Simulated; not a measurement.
```
Mo S
1.0
     3.16300    0.00000    0.00000
    -1.58150    2.73924    0.00000
     0.00000    0.00000   18.00259
Mo S
3 6
Cartesian
  0.0000 0.0000 0.0000
  1.5815 0.9131 6.0008
  0.0000 1.8262 12.0018
  1.5815 0.9131 1.4714
  0.0000 1.8262 7.4723
  0.0000 0.0000 13.4731
  0.0000 1.8262 4.5289
  0.0000 0.0000 10.5297
  1.5815 0.9131 16.5305
```

Space group R3m; changed on purpose from its base cell (zz strain of -2 %, PAW files); not relaxed (largest force 1.5 eV/Å); computed pressure about 5 GPa in this cell; computed without spin polarisation.

Method: DFT, LDA, PAW with the program's default frozen-core files, scalar-relativistic.

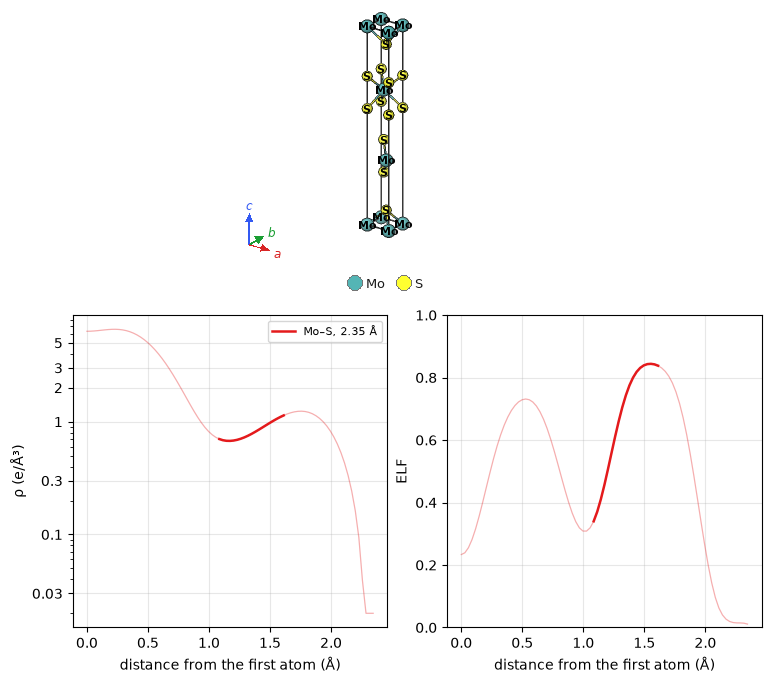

MoS2. Valence pseudo-density and electron localisation function along straight lines between neighbouring atoms. Thin, pale parts lie inside the atomic spheres. The structure is drawn too.

In a PAW calculation such maps are meaningful between the atoms, not at the nuclei.

> What can be read from the curves?

Mo–S (2.35 Å): the density is about 0.68 e/Å³ at the midpoint; the ELF peaks at about 0.85 in the valence shell of S, 0.8 Å from its nucleus, and is about 0.45 at the midpoint.

The run behind this (3 atoms in its input) took 13 s (wall time) on one thread of AMD EPYC 9R45 (Zen 5), with a peak memory of 0.65 GiB. Command: `dft run input.yaml --threads 1 --pin off --max-ram 4096MiB --backend cpu --events-out ev --progress --plain --runs-dir out`. The host was shared, and the program was a development build.
